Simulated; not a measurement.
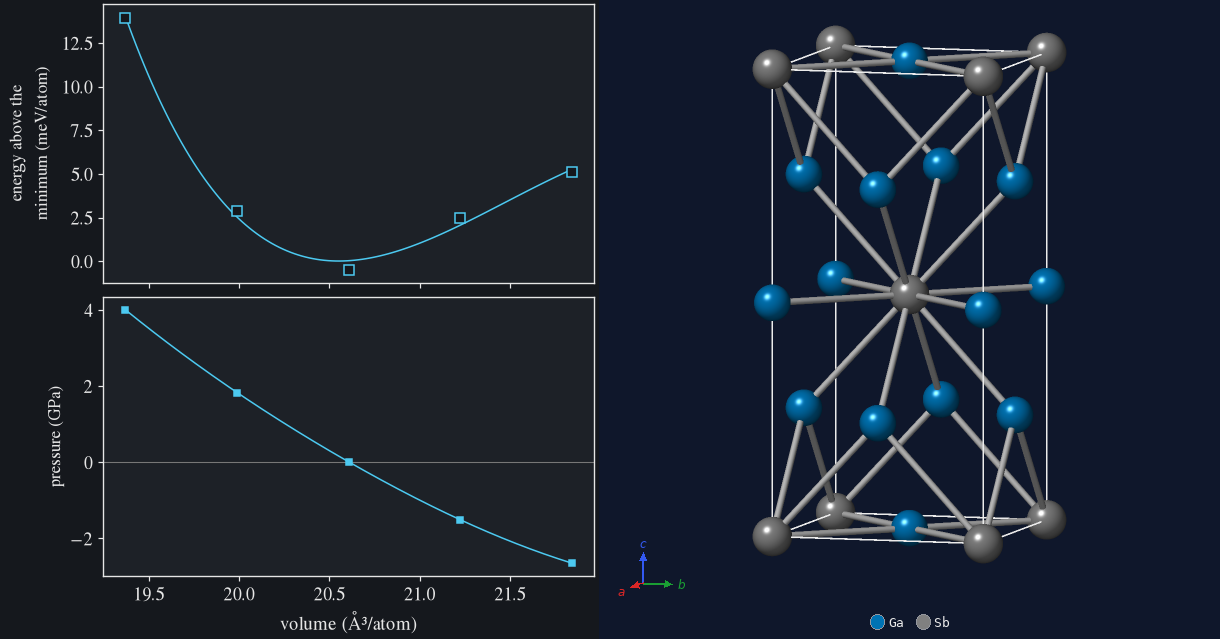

The figure shows the energy above the minimum and pressure against volume for Ga₃Sb, space group I4/mmm (No. 139). The conventional cell is drawn beside the plot.

Cell as given: a = 5.452 Å, b = 5.452 Å, c = 5.452 Å, α = 134.02°, β = 134.02°, γ = 67.05°; 4 atoms.

Calculation: third-order Birch-Murnaghan fit to density functional energies at scaled volumes of the given relaxed cell, shape and atoms relaxed at each volume (as far as symmetry leaves them free); energies count from the fitted minimum; plane waves with PAW datasets, Γ-centred k mesh. Level: PBEsol, no spin polarisation.

- wave cutoff: 420 eV
- k mesh: 14×14×14
- occupations: Gaussian
- smearing width: 0.1 eV

Give the fitted equation-of-state parameters.

Answer. A third-order Birch–Murnaghan fit gives V0 = 20.55 Å³/atom, B0 = 41.3 GPa.

How does the pressure vary with volume?

Answer. It falls from 4.00 GPa at volume 19.372 Å³/atom to −2.65 GPa at 21.845 Å³/atom, and changes sign near 20.61 Å³/atom.

Is there a gap?

Answer. No, the levels on the k mesh show a metal at every point.

Keep in mind: pressure derivative unusual.

Wall times with 4 atoms in the input, where recorded: PBEsol fixed-volume relaxation (4 runs), 36 s to 2.3 min each; PBEsol cell relaxation, 3.5 min. They ran on one thread of Intel Xeon 6975P-C (Granite Rapids). The times give a sense of scale, and aren't a controlled comparison. The hosts were shared, so the times are rough. The program was a development build.
